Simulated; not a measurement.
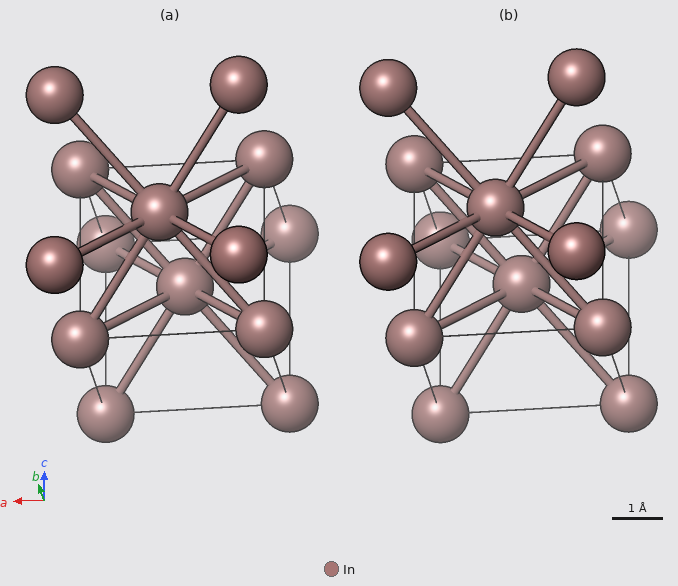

Left: a symmetric starting cell of In. Right: the same structure after one change, at the same scale. Style: ball-and-stick. Shown: the conventional cell (2 times the calculation's cell), repeated 1 × 2 × 1 with one cell outlined, from a free direction. Lengths and directions refer to the drawn axes.

Theory: DFT PBE, scalar-relativistic, plane waves, PAW. Set-up: plane-wave cutoff 420 eV; k-point mesh 16 × 16 × 16; occupations gaussian; smearing width 0.1 eV; no spin polarisation.

What was changed?

All lengths are scaled by +2.3 % (volume +7.1 %), the atoms keeping their fractional coordinates. No relaxation follows. The starting cell wasn't computed here and needn't be at equilibrium, so the pressure needn't be due to the change alone.

What does the change do?

The pressure is −0.8 GPa (not all of it need come from the change, since the unchanged cell can be under pressure at this level too). All forces vanish by symmetry. Near-neighbour distances before and after: In–In 3.261 → 3.336 Å. The space group stays Im-3m (No. 229).

Timing: the PBE single point behind this needed 2.7 s on one thread (processor not recorded). Launch command: `dft run input.yaml --threads 1 --pin off --max-ram 1331MiB --backend cpu --events-out ev --progress --plain --runs-dir out`. The program was a development build.
